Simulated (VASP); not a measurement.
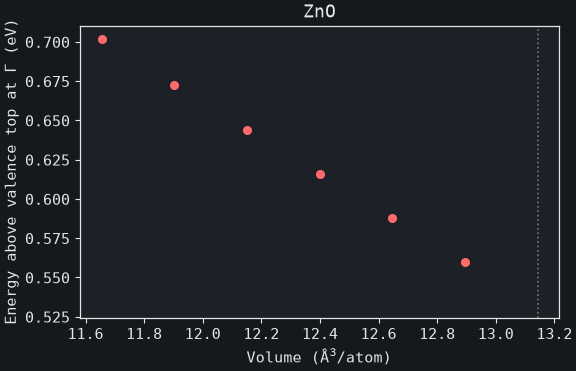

Lowest conduction level at Γ, counted from the valence-band top at Γ. One run is left out (dotted line).

System: zincblende ZnO, space group F-43m (No. 216), 2 atoms in the primitive cell. The cell is scaled uniformly. VASP 6.6.1; PBE, VASP PAW PBE potentials, release 64 (Zn, O), no spin polarisation, no spin-orbit coupling, 10×10×10 k mesh, 520 eV cutoff.

| volume | Γ (eV) | pressure (GPa) |
| --- | --- | --- |
| 11.65 Å³/atom | 0.70 | 9.1 |
| 11.90 Å³/atom | 0.67 | 5.7 |
| 12.15 Å³/atom | 0.64 | 2.7 |
| 12.40 Å³/atom | 0.62 | 0.0 |
| 12.65 Å³/atom | 0.59 | −2.5 |
| 12.89 Å³/atom | 0.56 | −4.7 |

Question: Estimate the values at 13.14 Å³/atom.

Answer: A fit through the other points against the logarithm of the volume gives 0.53 eV at Γ (a straight line). The run itself gives 0.53 eV, within 0.01 eV of the estimate.

Question: What is the deformation potential dE/d ln V?

Answer: A straight line against ln V has a slope of −1.4 eV at Γ.

LDA, GGA and most meta-GGA functionals understate gaps. The usual form of ZnO is wurtzite.

Wall times with 2 atoms in the input: PBE single point, 7.5 s; PBE equation of state (6 runs), 8.7 to 16 s each. They ran on one MPI rank of Intel Xeon Platinum 8559C (Emerald Rapids). Launch command: `mpirun -np 1 vasp_std > vasp.out`. The times give a sense of scale, and aren't a controlled comparison. The hosts were shared, so the times are rough.
